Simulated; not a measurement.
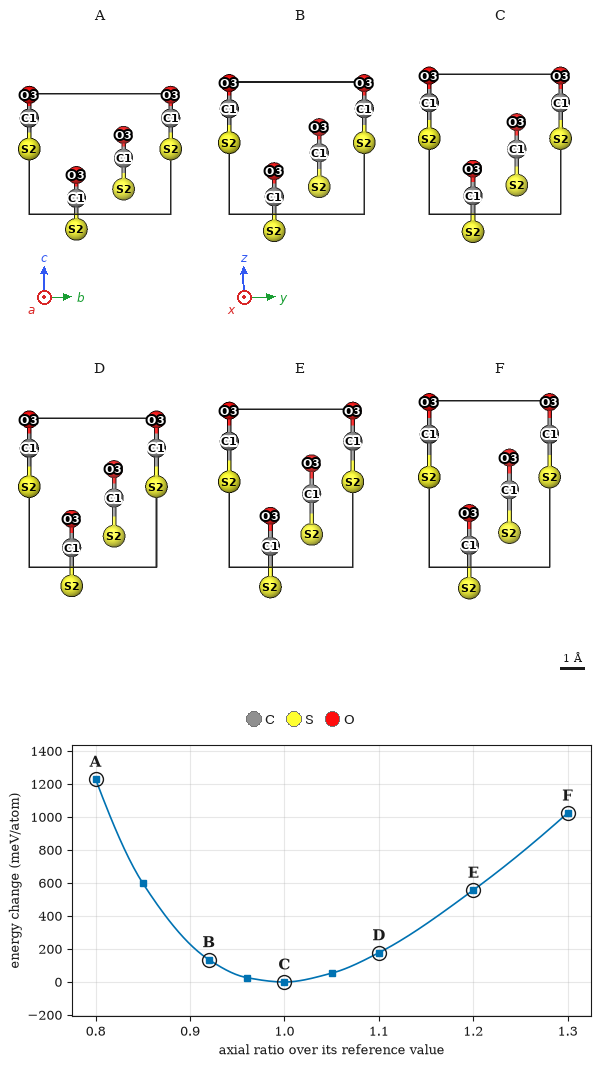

A scan of crystalline CSO (R3m): the ratio of the cell's length along z to its lengths across, counted as 1 for the reference, is changed at fixed volume (a c/a path), with the atoms kept at their fractional coordinates. x, y and z are the Cartesian axes of the input. The lettered frames are marked on the plot. Style: ball-and-stick. Shown: the conventional cell (3 times the calculation's cell), along the a axis. Lengths and directions refer to the drawn axes.

Method: DFT PBEsol, scalar-relativistic, plane waves, PAW. Settings: plane-wave cutoff 420 eV; k-point mesh 6 × 6 × 6; occupations gaussian; smearing width 0.05 eV; no spin polarisation. Energies (free energies at the smearing named) are counted from the cell as listed in its source, which wasn't relaxed.

**Read off the main features of the energy profile.**

Of the computed points the lowest is at the relative ratio 1.00, 0 meV/atom. The unrelaxed reference is under a pressure of −0.6 GPa. The distortion keeps the space group R3m. At the relative ratio 1.30 the cell of the drawing goes a 6.588 → 6.036 Å, b 6.588 → 6.036 Å, c 6.071 → 7.231 Å.

Run times: 9 of the runs behind this (PBEsol single point; inputs of 3 atoms) took 3.3 to 3.6 s of wall time each (median 3.4 s), on one thread (processor not recorded). The program was a development build.
